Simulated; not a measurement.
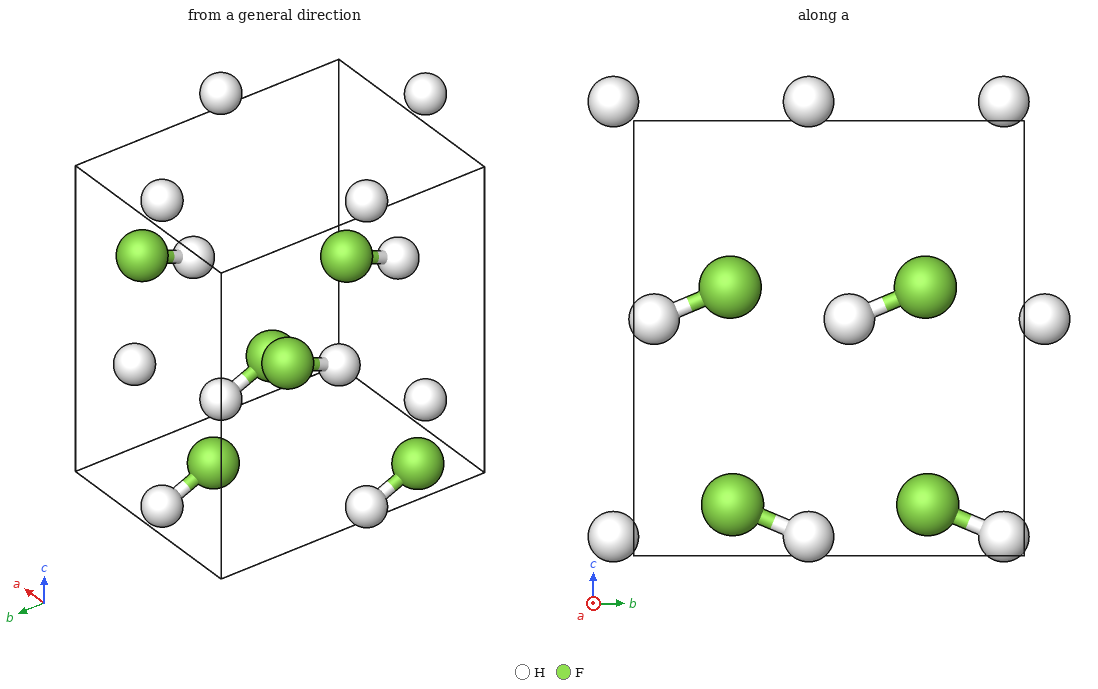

We look at a ball-and-stick model of the crystal from a general direction and along the a axis. The lines enclose the conventional unit cell; boundary atoms appear with their images.

### Count the atoms and give the formula.

HF. The cell holds 4 H, 4 F, counting shared atoms by their share.

### Lattice type?

Base-centred orthorhombic.

### How many neighbours does F have, and of what kind?

One H.

Starting structure: a structure listed in the Materials Project. The cell was then strained or its atoms displaced on purpose. It was run through an electronic-structure code as a DFT input.

The PBEsol single point behind this (4 atoms in its input) took 3.7 s on one thread (processor not recorded). The program was a development build.
